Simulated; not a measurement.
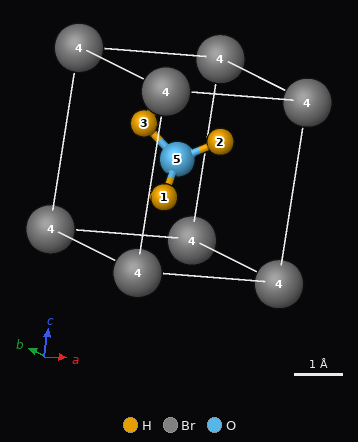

The structure as given in the input (ball-and-stick view of the cell of the calculation, seen slightly off an axis; atoms are numbered from 1 in the order of the input). An atom can appear more than once, as a periodic image.

**Geometry relaxation of H3BrO**

- system: H3BrO (5 atoms in the cell)
- method: DFT LDA, scalar-relativistic, plane waves, PAW

The structure derives from a Materials Project entry. The input holds or restrains some coordinates. It belongs to a series of runs on one base structure; here: input drawn at random.

Input
```yaml
crystal:
  lattice:
    - [3.486419, -2.476209, 0.0]
    - [3.486419, 2.476209, 0.0]
    - [-1.714341, 0.0, 4.084576]
  atoms:
    - { symbol: H, position: [0.314472, 0.314472, 0.352441] }
    - { symbol: H, position: [0.642675, 0.307942, 0.680036] }
    - { symbol: H, position: [0.307942, 0.642675, 0.680036] }
    - { symbol: Br, position: [0.016087, 0.016087, 0.98866] }
    - { symbol: O, position: [0.460242, 0.460242, 0.536286] }
basis:
  ecutwfc: "20 Ry"
kpoints:
  mp_grid: { kspacing: 0.32 }
hamiltonian:
  xc: pw92
scf:
  occupations: { method: gaussian, width: 0.1 }
  convergence: { dr2_threshold: "1e-8 eV" }
  max_iter: 75
output:
  forces: true
  stress: true
  eigenvalues: true
relax:
  adjacent_minimum: "off"
  constraints: [{ sites: [0, 1, 2, 3, 4] }]
```

Command:
```bash
dft run input.yaml --threads 1 --pin off --max-ram 1331MiB --backend cpu --events-out ev --progress --plain --runs-dir out
```

Output
```
Error: invalid value for `relax.constraints`: every degree of freedom is frozen — there is nothing to relax (a `cell:` block would make this a fixed-fractional-coordinate cell relaxation)
```

Outcome

- outcome: refused by the program
- space group (tolerance 0.01 Å): Cm (8)
- hardware: 1 CPU thread, shared host

Diagnosis

The program refused the input: “invalid value for `relax.constraints`: every degree of freedom is frozen — there is nothing to relax (a `cell:` block would make this a fixed-fractional-coordinate cell relaxation)”

Cost: the LDA relaxation behind this (5 atoms in its input) lasted 0.14 s of wall time on one thread (processor not recorded). The program was a development build.
